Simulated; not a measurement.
System: MoS₂ (space group R-3m).

Calculation: plane-wave DFT, no spin polarisation; energies at scaled volumes of the given cell, shape and fractions fixed, counted from the fit's minimum, third-order Birch-Murnaghan fit. All runs: no spin polarisation.

```json
{"setting": "k mesh", "value": "10×10×10"}
{"setting": "occupations", "value": "Fermi–Dirac"}
{"setting": "smearing width", "value": "0.05 eV"}
{"setting": "potentials", "value": "built-in PAW"}
```

Settings that differ: r2SCAN: density cutoff 2000 eV, wave cutoff 500 eV; PBEsol: density cutoff 1680 eV, wave cutoff 420 eV.

Describe the result: the pressure against volume, with one curve for each functional. The cases: r2SCAN; PBEsol.

The fitted equilibrium volumes, smallest first, are PBEsol 18.088, r2SCAN 18.571 Å³/atom. The fitted bulk moduli, smallest first, are r2SCAN 140.3, PBEsol 145.2 GPa. For r2SCAN, the pressure falls from 18.93 GPa at volume 16.685 Å³/atom to −1.78 GPa at 18.815 Å³/atom, and changes sign near 18.57 Å³/atom. For PBEsol, the pressure falls from 13.98 GPa at volume 16.685 Å³/atom to −5.25 GPa at 18.815 Å³/atom, and changes sign near 18.09 Å³/atom.

r2SCAN:
```
volume (Å³/atom)  pressure (GPa)
          16.685           18.93
          17.040           14.53
          17.395           10.57
          17.750            6.99
          18.105            3.76
          18.460            0.85
          18.815           -1.78
```

PBEsol:
```
volume (Å³/atom)  pressure (GPa)
          16.685           13.98
          17.040            9.88
          17.395            6.18
          17.750            2.86
          18.105           -0.14
          18.460           -2.83
          18.815           -5.25
```

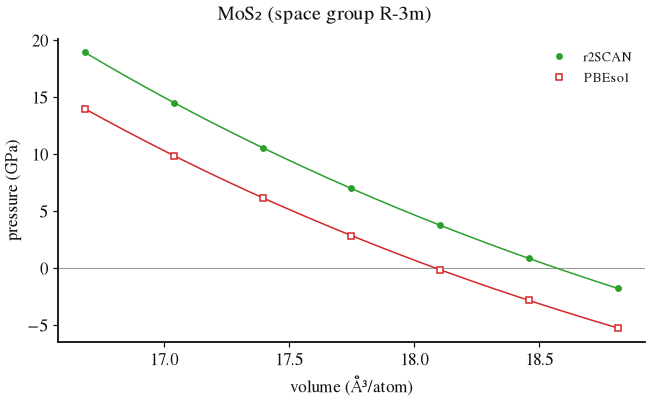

Limits of the calculation: the atomic fractions, and in a volume scan the shape, are frozen while scaling, which makes layered, chain and framework solids too stiff.

Wall time of the runs with 3 atoms in the input: PBEsol single point (7 runs), 3.4 to 5.4 s each on one thread; r2SCAN single point (7 runs), 6.5 to 11 s each on 2 threads; PBEsol equation of state, 27 s on one thread; r2SCAN equation of state, 60 s on 2 threads. They ran on Arm Neoverse V1 or Intel Xeon at 2.3 GHz. Each time covers all that its run computed. The hosts were shared with other jobs. The program was a development build.
